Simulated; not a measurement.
**Geometry relaxation, with input and output: Zn8Sn9O24 (part 1 of 3)**

The run: geometry relaxation of Zn8Sn9O24 (defect cell, 41 atoms in the cell). Method and program: DFT PBE, scalar-relativistic, plane waves, PAW, no spin polarisation.

The structure derives from a Materials Project entry. It belongs to a series of runs on one base structure; here: Sn interstitial, charge +0, atoms relaxed at the host's cell.

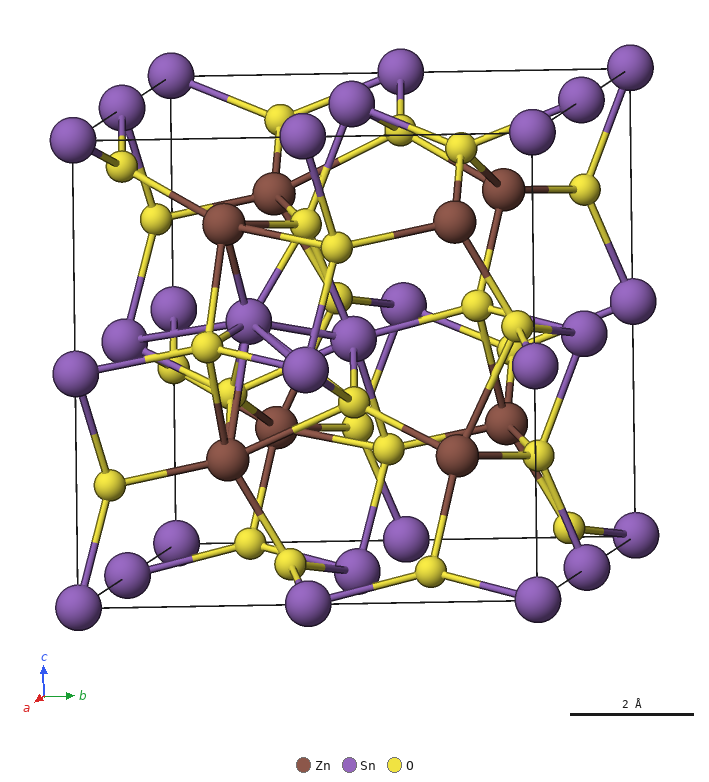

Figure 1. The structure as given in the input (ball-and-stick view of the cell of the calculation, seen slightly off an axis). An atom can appear more than once, as a periodic image.

Summary:

```tsv
quantity	value
outcome	converged
electrons treated	366
free energy	−94383.1270 eV
Fermi energy	12.755 eV
gap on the k-point mesh	1.16 eV
final volume	468.29 Å³
largest force (length of the vector) at the end	0.012 eV/Å
hardware	4 threads of AMD EPYC (Zen 5), 32 GiB of memory available, shared host
wall time	1.9 min (CPU time 7.3 min)
peak memory	2.3 GiB
```

Input:
```yaml
crystal:
  lattice:
    - [-5.342287552, -3.0843711562, 4.7366376254]
    - [5.342287552, -3.0843711562, 4.7366376254]
    - [0.0, 6.1687423125, 4.7366376254]
  atoms:
    - { symbol: Zn, position: [0.28339577, 0.28339577, 0.28339577] }
    - { symbol: Zn, position: [0.78339577, 0.78339577, 0.28339577] }
    - { symbol: Zn, position: [0.7888651803, 0.2824420029, 0.78744687] }
    - { symbol: Zn, position: [0.28339577, 0.78339577, 0.78339577] }
    - { symbol: Zn, position: [0.78339577, 0.78339577, 0.78339577] }
    - { symbol: Zn, position: [0.28339577, 0.28339577, 0.78339577] }
    - { symbol: Zn, position: [0.28339577, 0.78339577, 0.28339577] }
    - { symbol: Zn, position: [0.78339577, 0.28339577, 0.28339577] }
    - { symbol: Sn, position: [0.0018587125, 0.0018587125, 0.0018587125] }
    - { symbol: Sn, position: [0.5018587125, 0.5018587125, 0.0018587125] }
    - { symbol: Sn, position: [0.5018587125, 0.0018587125, 0.5018587125] }
    - { symbol: Sn, position: [0.0018587125, 0.5018587125, 0.5018587125] }
    - { symbol: Sn, position: [0.4982964659, 0.4989215936, 0.4984515549] }
    - { symbol: Sn, position: [0.0018587125, 0.0018587125, 0.5018587125] }
    - { symbol: Sn, position: [0.0018587125, 0.5018587125, 0.0018587125] }
    - { symbol: Sn, position: [0.5018587125, 0.0018587125, 0.0018587125] }
    - { symbol: O, position: [0.4100215265, 0.7499832165, 0.5533397744] }
    - { symbol: O, position: [0.9125140446, 0.2692721662, 0.5422386358] }
    - { symbol: O, position: [0.9100215265, 0.7499832165, 0.0533397744] }
    - { symbol: O, position: [0.4100215265, 0.2499832165, 0.0533397744] }
    - { symbol: O, position: [0.5516566737, 0.4090893485, 0.7529830311] }
    - { symbol: O, position: [0.0533397744, 0.9100215265, 0.7499832165] }
    - { symbol: O, position: [0.0533397744, 0.4100215265, 0.2499832165] }
    - { symbol: O, position: [0.5533397744, 0.9100215265, 0.2499832165] }
    - { symbol: O, position: [0.7395639411, 0.5503052266, 0.3955082241] }
    - { symbol: O, position: [0.2499832165, 0.0533397744, 0.4100215265] }
    - { symbol: O, position: [0.2499832165, 0.5533397744, 0.9100215265] }
    - { symbol: O, position: [0.7499832165, 0.0533397744, 0.9100215265] }
    - { symbol: O, position: [0.557262626, 0.2440591713, 0.3941313597] }
    - { symbol: O, position: [0.0533397744, 0.7499832165, 0.4100215265] }
    - { symbol: O, position: [0.0533397744, 0.2499832165, 0.9100215265] }
    - { symbol: O, position: [0.5533397744, 0.7499832165, 0.9100215265] }
    - { symbol: O, position: [0.2499832165, 0.4100215265, 0.5533397744] }
    - { symbol: O, position: [0.7499832165, 0.9100215265, 0.5533397744] }
    - { symbol: O, position: [0.7499832165, 0.4100215265, 0.0533397744] }
    - { symbol: O, position: [0.2499832165, 0.9100215265, 0.0533397744] }
    - { symbol: O, position: [0.4100215265, 0.5533397744, 0.2499832165] }
    - { symbol: O, position: [0.9100215265, 0.0533397744, 0.2499832165] }
    - { symbol: O, position: [0.9100215265, 0.5533397744, 0.7499832165] }
    - { symbol: O, position: [0.4100215265, 0.0533397744, 0.7499832165] }
    - { symbol: Sn, position: [0.678581591, 0.3102815842, 0.5643275493] }
  host:
    lattice:
      - [2.671143776, 1.5421855781, 4.7366376254]
      - [-2.671143776, 1.5421855781, 4.7366376254]
      - [0.0, -3.0843711562, 4.7366376254]
    atoms:
      - { symbol: Zn, position: [0.28339577, 0.28339577, 0.28339577] }
      - { symbol: Zn, position: [0.78339577, 0.78339577, 0.78339577] }
      - { symbol: Sn, position: [0.0018587125, 0.0018587125, 0.0018587125] }
      - { symbol: Sn, position: [0.5018587125, 0.5018587125, 0.5018587125] }
      - { symbol: O, position: [0.8933014645, 0.2133780844, 0.6066649686] }
      - { symbol: O, position: [0.6066649686, 0.8933014645, 0.2133780844] }
      - { symbol: O, position: [0.2133780844, 0.6066649686, 0.8933014645] }
      - { symbol: O, position: [0.1066649686, 0.7133780844, 0.3933014645] }
      - { symbol: O, position: [0.7133780844, 0.3933014645, 0.1066649686] }
      - { symbol: O, position: [0.3933014645, 0.1066649686, 0.7133780844] }
basis:
  ecutwfc: 420
  xc_grid: 2
kpoints:
  mp_grid: { grid: [2, 2, 2], shift: [0.5, 0.5, 0.5] }
hamiltonian:
  xc: pbe
scf:
  occupations: { method: gaussian, width: 0.01 }
output:
  forces: true
  stress: false
  eigenvalues: true
  charged_corrections:
    defect_position: [0.6875, 0.33333333, 0.5625]
    epsilon: [[14.5475, 0.0, 0.0], [0.0, 14.5475, 0.0], [0.0, 0.0, 26.5534]]
  write_density: true
  write_potential: true
  elf: true
  volumetric_format: npy
relax:
  adjacent_minimum: "off"
  f_tol: 0.025
  max_steps: 45
```

Command:
```bash
dft run input.yaml --threads 4 --pin off --max-ram 10240MiB --backend cpu --events-out ev --progress --plain --runs-dir out
```

Log:
```
Engine: dft, x86_64-unknown-linux-gnu
Pseudopotentials: kind: paw
Pseudopotential: Zn, paw, valence charge 12, recommended cutoff 420 eV (normal), Zn.paw
Pseudopotential: Sn, paw, valence charge 14, recommended cutoff 420 eV (normal), Sn.paw
Pseudopotential: O, paw, valence charge 6, recommended cutoff 420 eV (normal), O.paw
Functional definition: PBE
  parameter kappa = 0.804
  parameter beta = 0.06672455060314922
  exchange = pbe_x(kappa = kappa, mu = beta*pi^2/3)
  correlation = pbe_c(beta = beta)
Crystal: 41 atoms, lattice volume = 468.290 Å³
Basis set: ecut = 420 eV, 9093 PW (Γ), exchange–correlation on 108×108×108 points (8 copies of the dense FFT grid, shifted against one another)
Bands: 224, of which v1, the nominal top of the filled ones, is band 183 counted from 1 (182 counted from 0)
Symmetry: 1 space group operations
Space group: P1 (ITA 1), of the structure as read, at distance tolerance 7.8e-5 Å
k-points: 4 of 8 (time reversal used)
Non-local potential: Zn, projectors of the file, l = 0: 2, l = 1: 2, l = 2: 3, l = 3: 1
Non-local potential: Sn, projectors of the file, l = 0: 2, l = 1: 2, l = 2: 2, l = 3: 2
Non-local potential: O, projectors of the file, l = 0: 2, l = 1: 2, l = 2: 1
PAW form: soft (Blöchl's): semilocal exchange-correlation on the pseudo side does not see the compensation charge
PAW one-centre angular grid: Zn, 590 points (default); XC on 64 Gauss nodes
PAW one-centre angular grid: Sn, 590 points (default); XC on 64 Gauss nodes
PAW one-centre angular grid: O, 110 points (default); XC on 64 Gauss nodes
Initial density: superposition of atomic densities (neutral atoms: chi_scale 0, normalization atom), corrected by the library's trained network
Initial wavefunctions: pseudopotential atomic-orbital guess
Functional: x = pbe(κ = 0.804, μ = 0.2195149727645171), c = pbe(β = 0.06672455060314922)
SCF iter   1: F=—  HF=-94368.506824 eV  |F-HF|=—  |Δ(HF+E_count)|=         —  Δρ=9.83e-3  dr2=7.35e-1  ethr=1.77e-3  ⟨swp⟩=6.0  Hψ=3851  notcnv=0  defer=78
preconditioner: auto → Resta (q_TF=auto, 2.618 Å⁻¹)  ε∞=4.7  [insulator: Δε(μ)=0.060 eV  Ē_g=16.955 eV  σ=0.010 eV  W_gap=1.00  n_scr=152 (ndim 8)  ℏωp=32.8 eV  f_vac=0.015  D(μ)=0.01/eV (n_scr^D=0)  ε∞_Penn≈4.7]
SCF iter   2: F=—  HF=-94368.467412 eV  |F-HF|=—  |Δ(HF+E_count)|=   3.94e-2  Δρ=7.78e-3  dr2=3.61e-1  ethr=2.01e-4  ⟨swp⟩=2.8  Hψ=1526  notcnv=0  defer=136
SCF iter   3: F=—  HF=-94368.418069 eV  |F-HF|=—  |Δ(HF+E_count)|=   4.93e-2  Δρ=2.86e-3  dr2=2.95e-2  ethr=9.88e-5  ⟨swp⟩=2.0  Hψ=895  notcnv=0  defer=136
SCF iter   4: F=—  HF=-94368.423949 eV  |F-HF|=—  |Δ(HF+E_count)|=   5.88e-3  Δρ=3.84e-3  dr2=1.30e-1  ethr=8.06e-6  ⟨swp⟩=2.8  Hψ=1533  notcnv=0  defer=136
SCF iter   5: F=—  HF=-94368.415668 eV  |F-HF|=—  |Δ(HF+E_count)|=   8.28e-3  Δρ=1.74e-3  dr2=1.96e-2  ethr=8.06e-6  ⟨swp⟩=2.5  Hψ=1522  notcnv=0  defer=136
SCF iter   6: F=—  HF=-94368.414784 eV  |F-HF|=—  |Δ(HF+E_count)|=   8.84e-4  Δρ=1.08e-3  dr2=7.26e-3  ethr=5.36e-6  ⟨swp⟩=2.0  Hψ=992  notcnv=0  defer=136
SCF iter   7: F=—  HF=-94368.414216 eV  |F-HF|=—  |Δ(HF+E_count)|=   5.68e-4  Δρ=3.51e-4  dr2=7.08e-4  ethr=1.98e-6  ⟨swp⟩=1.0  Hψ=896  notcnv=0  defer=136
SCF iter   8: F=—  HF=-94368.414210 eV  |F-HF|=—  |Δ(HF+E_count)|=   5.54e-6  Δρ=1.95e-4  dr2=2.91e-4  ethr=1.93e-7  ⟨swp⟩=2.0  Hψ=963  notcnv=0  defer=136
SCF iter   9: F=—  HF=-94368.414198 eV  |F-HF|=—  |Δ(HF+E_count)|=   1.22e-5  Δρ=6.85e-5  dr2=3.00e-5  ethr=7.94e-8  ⟨swp⟩=2.0  Hψ=769  notcnv=0  defer=136
SCF iter  10: F=-94368.414194 eV  HF=-94368.414198 eV  |F-HF|=3.51e-6  |Δ(HF+E_count)|=   6.18e-7  Δρ=2.80e-5  dr2=4.78e-6  ethr=4.27e-9  ⟨swp⟩=18.5  Hψ=9536  notcnv=0
SCF 1 converged in 10 iterations: F = -94368.414194 eV  dr2 = 4.78e-6
  Residual-converged pass: ⟨swp⟩=1.0  Hψ=912  notcnv=0  max |occ|·‖R‖ = 6.6e-9 eV (tolerance 1.0e-8 eV)  dr2=4.78e-6  dr2_onsite=3.47e-7  max |Δocc| = 1.4e-13
  greatest PAW one-centre occupation: 0.996 electrons in one spin orbital (limit 2), on the Sn atom at site 40 (counted from 0), in its partial waves of l = 2
relax step   1: F+E_penalty+E_count = -94368.41419408 eV  Δ(F+E_penalty+E_count) = +0.000e0 eV  max|allowed force component| = 2.372e1 eV/Å  Δτ_max = 0.0000 Å  (10 SCF iters, dr2 threshold 1.56e-5 eV, accepted)
Initial density: handed on by an earlier stage of this run
Initial wavefunctions: those handed on with the density
iter 1 solved again at ethr=2.97e-4 eV; its pass at ethr=3.10e-3 eV (dr2=1.09e0 eV) is discarded
SCF iter   1: F=—  HF=-94375.997178 eV  |F-HF|=—  |Δ(HF+E_count)|=         —  Δρ=1.60e-2  dr2=1.11e0  ethr=2.97e-4  ⟨swp⟩=1.5  Hψ=3205  notcnv=0  defer=133
preconditioner: auto → Resta (q_TF=auto, 2.618 Å⁻¹)  ε∞=4.8  [insulator: Δε(μ)=0.250 eV  Ē_g=16.930 eV  σ=0.010 eV  W_gap=1.00  n_scr=152 (ndim 8)  ℏωp=32.8 eV  f_vac=0.015  D(μ)=0.00/eV (n_scr^D=0)  ε∞_Penn≈4.8]
SCF iter   2: F=—  HF=-94375.714162 eV  |F-HF|=—  |Δ(HF+E_count)|=   2.83e-1  Δρ=7.27e-3  dr2=2.35e-1  ethr=2.97e-4  ⟨swp⟩=3.0  Hψ=1553  notcnv=0  defer=133
SCF iter   3: F=—  HF=-94375.676257 eV  |F-HF|=—  |Δ(HF+E_count)|=   3.79e-2  Δρ=4.58e-3  dr2=9.98e-2  ethr=6.43e-5  ⟨swp⟩=3.0  Hψ=1846  notcnv=0  defer=133
SCF iter   4: F=—  HF=-94375.659824 eV  |F-HF|=—  |Δ(HF+E_count)|=   1.64e-2  Δρ=1.19e-3  dr2=7.43e-3  ethr=2.73e-5  ⟨swp⟩=2.8  Hψ=1654  notcnv=0  defer=133
SCF iter   5: F=—  HF=-94375.659523 eV  |F-HF|=—  |Δ(HF+E_count)|=   3.02e-4  Δρ=7.12e-4  dr2=2.19e-3  ethr=2.03e-6  ⟨swp⟩=2.0  Hψ=1522  notcnv=0  defer=133
SCF iter   6: F=—  HF=-94375.659285 eV  |F-HF|=—  |Δ(HF+E_count)|=   2.38e-4  Δρ=2.23e-4  dr2=3.64e-4  ethr=5.99e-7  ⟨swp⟩=2.0  Hψ=1312  notcnv=0  defer=133
SCF iter   7: F=—  HF=-94375.659270 eV  |F-HF|=—  |Δ(HF+E_count)|=   1.56e-5  Δρ=1.74e-4  dr2=1.53e-4  ethr=9.95e-8  ⟨swp⟩=2.0  Hψ=1487  notcnv=0  defer=133
SCF iter   8: F=-94375.659256 eV  HF=-94375.659252 eV  |F-HF|=3.30e-6  |Δ(HF+E_count)|=   1.72e-5  Δρ=4.07e-5  dr2=8.96e-6  ethr=2.73e-8  ⟨swp⟩=17.5  Hψ=8778  notcnv=0
SCF 2 converged in 8 iterations: F = -94375.659256 eV  dr2 = 8.96e-6
  greatest PAW one-centre occupation: 0.996 electrons in one spin orbital (limit 2), on the Sn atom at site 11 (counted from 0), in its partial waves of l = 2
relax step   2: F+E_penalty+E_count = -94375.65925564 eV  Δ(F+E_penalty+E_count) = -7.245e0 eV  max|allowed force component| = 6.612e0 eV/Å  Δτ_max = 0.1998 Å  (8 SCF iters, dr2 threshold 1.00e-4 eV, accepted)
[... from here on the SCF iterations and repeated set-up lines of each step are left out, up to the last step ...]
SCF 3 converged in 7 iterations: F = -94379.785735 eV  dr2 = 3.05e-5
relax step   3: F+E_penalty+E_count = -94379.78573453 eV  Δ(F+E_penalty+E_count) = -4.126e0 eV  max|allowed force component| = 2.485e0 eV/Å  Δτ_max = 0.1967 Å  (7 SCF iters, dr2 threshold 1.00e-4 eV, accepted)
SCF 4 converged in 7 iterations: F = -94381.306288 eV  dr2 = 2.81e-5
relax step   4: F+E_penalty+E_count = -94381.30628834 eV  Δ(F+E_penalty+E_count) = -1.521e0 eV  max|allowed force component| = 8.933e-1 eV/Å  Δτ_max = 0.1980 Å  (7 SCF iters, dr2 threshold 1.00e-4 eV, accepted)
SCF 5 converged in 7 iterations: F = -94381.872169 eV  dr2 = 1.71e-5
relax step   5: F+E_penalty+E_count = -94381.87216894 eV  Δ(F+E_penalty+E_count) = -5.659e-1 eV  max|allowed force component| = 6.507e-1 eV/Å  Δτ_max = 0.2000 Å  (7 SCF iters, dr2 threshold 1.00e-4 eV, accepted)
SCF 6 converged in 7 iterations: F = -94382.173025 eV  dr2 = 6.94e-6
relax step   6: F+E_penalty+E_count = -94382.17302457 eV  Δ(F+E_penalty+E_count) = -3.009e-1 eV  max|allowed force component| = 4.230e-1 eV/Å  Δτ_max = 0.1976 Å  (7 SCF iters, dr2 threshold 5.47e-5 eV, accepted)
SCF 7 converged in 7 iterations: F = -94382.416608 eV  dr2 = 5.15e-6
relax step   7: F+E_penalty+E_count = -94382.41660800 eV  Δ(F+E_penalty+E_count) = -2.436e-1 eV  max|allowed force component| = 5.824e-1 eV/Å  Δτ_max = 0.2000 Å  (7 SCF iters, dr2 threshold 7.56e-5 eV, accepted)
SCF 8 converged in 7 iterations: F = -94382.614541 eV  dr2 = 7.44e-6
relax step   8: F+E_penalty+E_count = -94382.61454123 eV  Δ(F+E_penalty+E_count) = -1.979e-1 eV  max|allowed force component| = 5.153e-1 eV/Å  Δτ_max = 0.1951 Å  (7 SCF iters, dr2 threshold 1.00e-4 eV, accepted)
SCF 9 converged in 7 iterations: F = -94382.741847 eV  dr2 = 5.04e-6
relax step   9: F+E_penalty+E_count = -94382.74184749 eV  Δ(F+E_penalty+E_count) = -1.273e-1 eV  max|allowed force component| = 7.137e-1 eV/Å  Δτ_max = 0.1332 Å  (7 SCF iters, dr2 threshold 1.00e-4 eV, accepted)
SCF 10 converged in 6 iterations: F = -94382.869398 eV  dr2 = 2.13e-5
relax step  10: F+E_penalty+E_count = -94382.86939762 eV  Δ(F+E_penalty+E_count) = -1.276e-1 eV  max|allowed force component| = 3.177e-1 eV/Å  Δτ_max = 0.1193 Å  (6 SCF iters, dr2 threshold 1.00e-4 eV, accepted)
SCF 11 converged in 6 iterations: F = -94382.959186 eV  dr2 = 1.77e-5
relax step  11: F+E_penalty+E_count = -94382.95918608 eV  Δ(F+E_penalty+E_count) = -8.979e-2 eV  max|allowed force component| = 5.277e-1 eV/Å  Δτ_max = 0.1359 Å  (6 SCF iters, dr2 threshold 2.00e-5 eV, accepted)
SCF 12 converged in 6 iterations: F = -94383.075920 eV  dr2 = 3.40e-5
relax step  12: F+E_penalty+E_count = -94383.07592034 eV  Δ(F+E_penalty+E_count) = -1.167e-1 eV  max|allowed force component| = 2.744e-1 eV/Å  Δτ_max = 0.2000 Å  (6 SCF iters, dr2 threshold 5.52e-5 eV, accepted)
SCF 13 converged in 7 iterations: F = -94382.958468 eV  dr2 = 1.50e-5
relax step  13: F+E_penalty+E_count = -94382.95846849 eV  Δ(F+E_penalty+E_count) = +1.175e-1 eV  max|allowed force component| = 8.928e-1 eV/Å  Δτ_max = 0.2000 Å  (7 SCF iters, dr2 threshold 2.04e-5 eV, rejected (line search))
SCF 14 converged in 10 iterations: F = -94383.115539 eV  dr2 = 2.87e-8
relax step  14: F+E_penalty+E_count = -94383.11553874 eV  Δ(F+E_penalty+E_count) = -3.962e-2 eV  max|allowed force component| = 1.814e-1 eV/Å  Δτ_max = 0.0971 Å  (10 SCF iters, accepted)
SCF 15 converged in 6 iterations: F = -94383.126446 eV  dr2 = 3.27e-6
relax step  15: F+E_penalty+E_count = -94383.12644584 eV  Δ(F+E_penalty+E_count) = -1.091e-2 eV  max|allowed force component| = 2.793e-2 eV/Å  Δτ_max = 0.0529 Å  (6 SCF iters, dr2 threshold 8.90e-6 eV, accepted)
SCF iter   1: F=—  HF=-94383.127059 eV  |F-HF|=—  |Δ(HF+E_count)|=         —  Δρ=9.06e-4  dr2=1.84e-3  ethr=4.83e-6  ⟨swp⟩=3.0  Hψ=1686  notcnv=0  defer=135
preconditioner: auto → Resta (q_TF=auto, 2.618 Å⁻¹)  ε∞=4.8  [insulator: Δε(μ)=1.163 eV  Ē_g=16.831 eV  σ=0.010 eV  W_gap=1.00  n_scr=152 (ndim 8)  ℏωp=32.8 eV  f_vac=0.014  D(μ)=0.00/eV (n_scr^D=0)  ε∞_Penn≈4.8]
SCF iter   2: F=—  HF=-94383.126540 eV  |F-HF|=—  |Δ(HF+E_count)|=   5.19e-4  Δρ=4.41e-4  dr2=4.12e-4  ethr=5.04e-7  ⟨swp⟩=3.0  Hψ=1791  notcnv=0  defer=135
SCF iter   3: F=—  HF=-94383.126449 eV  |F-HF|=—  |Δ(HF+E_count)|=   9.12e-5  Δρ=1.41e-4  dr2=7.62e-5  ethr=1.13e-7  ⟨swp⟩=2.0  Hψ=1384  notcnv=0  defer=135
SCF iter   4: F=—  HF=-94383.127000 eV  |F-HF|=—  |Δ(HF+E_count)|=   5.52e-4  Δρ=4.11e-5  dr2=6.76e-6  ethr=2.08e-8  ⟨swp⟩=2.0  Hψ=1273  notcnv=0  defer=135
SCF iter   5: F=—  HF=-94383.127002 eV  |F-HF|=—  |Δ(HF+E_count)|=   1.31e-6  Δρ=2.29e-5  dr2=1.89e-6  ethr=1.85e-9  ⟨swp⟩=2.0  Hψ=1217  notcnv=0  defer=135
SCF iter   6: F=—  HF=-94383.127001 eV  |F-HF|=—  |Δ(HF+E_count)|=   6.52e-7  Δρ=5.92e-6  dr2=1.57e-7  ethr=5.16e-10  ⟨swp⟩=2.0  Hψ=1223  notcnv=0  defer=135
SCF iter   7: F=-94383.127001 eV  HF=-94383.127001 eV  |F-HF|=4.21e-9  |Δ(HF+E_count)|=   3.29e-8  Δρ=2.54e-6  dr2=2.65e-8  ethr=2.73e-11  ⟨swp⟩=15.0  Hψ=6515  notcnv=0
SCF 16 converged in 7 iterations: F = -94383.127001 eV  dr2 = 2.65e-8
relax step  16: F+E_penalty+E_count = -94383.12700091 eV  Δ(F+E_penalty+E_count) = -5.551e-4 eV  max|allowed force component| = 1.211e-2 eV/Å  Δτ_max = 0.0091 Å  (7 SCF iters, accepted)
```

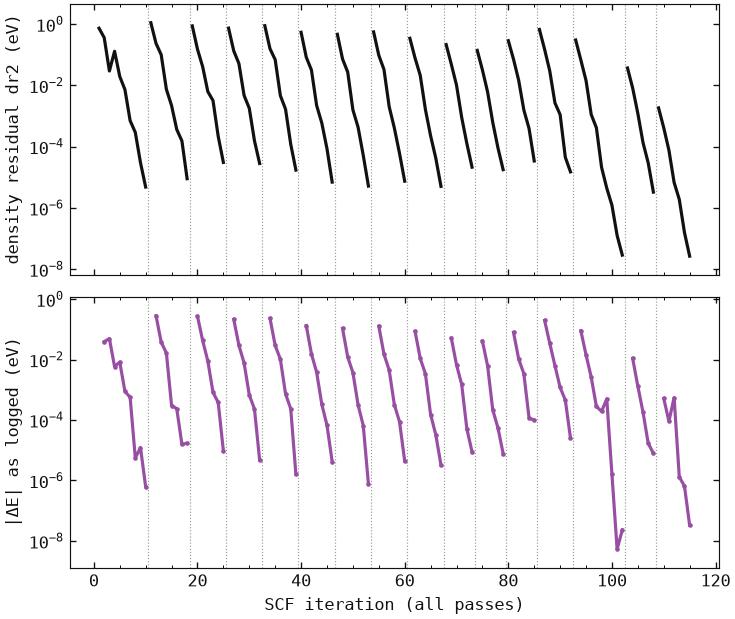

Figure 2. Convergence of the self-consistent field: density residual dr2 and size of the energy change against the SCF iteration. The dotted lines part the SCF passes of the relaxation: geometry steps, rejected trials and re-solves on a re-selected basis. The 16 passes take 6 to 10 iterations each, 115 in all.
